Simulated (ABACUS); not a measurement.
Electronic-structure run, with input and output: WS2 (part 3 of 3)

The same run, continued: WS2 (P-6m2, 3 atoms in the cell); Kohn-Sham DFT of a periodic cell, PBE, PseudoDojo NC SR 0.5 PBE stringent, no spin polarisation (ABACUS 3.10.1); cutoff 1360.57 eV, 9×9×2 k-mesh, fermi-dirac of 0.05 eV. The structure derives from a Materials Project entry.

Geometry of the input (Å; fractional positions):
```
3.1835  0.0000  0.0000
-1.5918  2.7570  0.0000
0.0000  0.0000  16.9506
W  0.0000  0.0000  0.0000
S  0.3333  0.6667  0.0920
S  0.3333  0.6667  0.9080
```

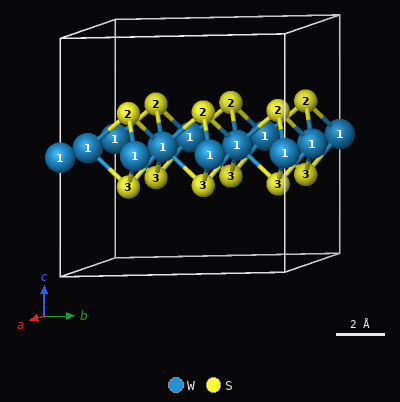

**Figure 1.** The structure as given in the input (ball-and-stick view of the 2 × 3 repeat of the cell, with the vacuum cut short, seen slightly off an axis; atoms are numbered from 1 in the order of the input).

File KPT:
```
K_POINTS
0
Gamma
9 9 2 0 0 0
```

Launched with:
```bash
OMP_NUM_THREADS=1 python run_abacus.py > log
```

Summary:

| quantity | value |
| --- | --- |
| outcome | converged |
| space group (tolerance 0.01 Å) | P-6m2 (187) |
| electrons treated | 26 |
| free energy | −2664.9961 eV |
| Fermi energy of the self-consistent step | 1.341 eV |
| gap on the k-point mesh | 1.75 eV |
| pressure | 1.38 GPa |
| largest force (length of the vector) | 0.552 eV/Å |
| hardware | 4 threads of Intel Xeon (Granite Rapids), 16 GiB of memory available, shared host |

Points of doubt noted for this run: home made orbitals. Spin–orbit coupling is left out, which matters for W.
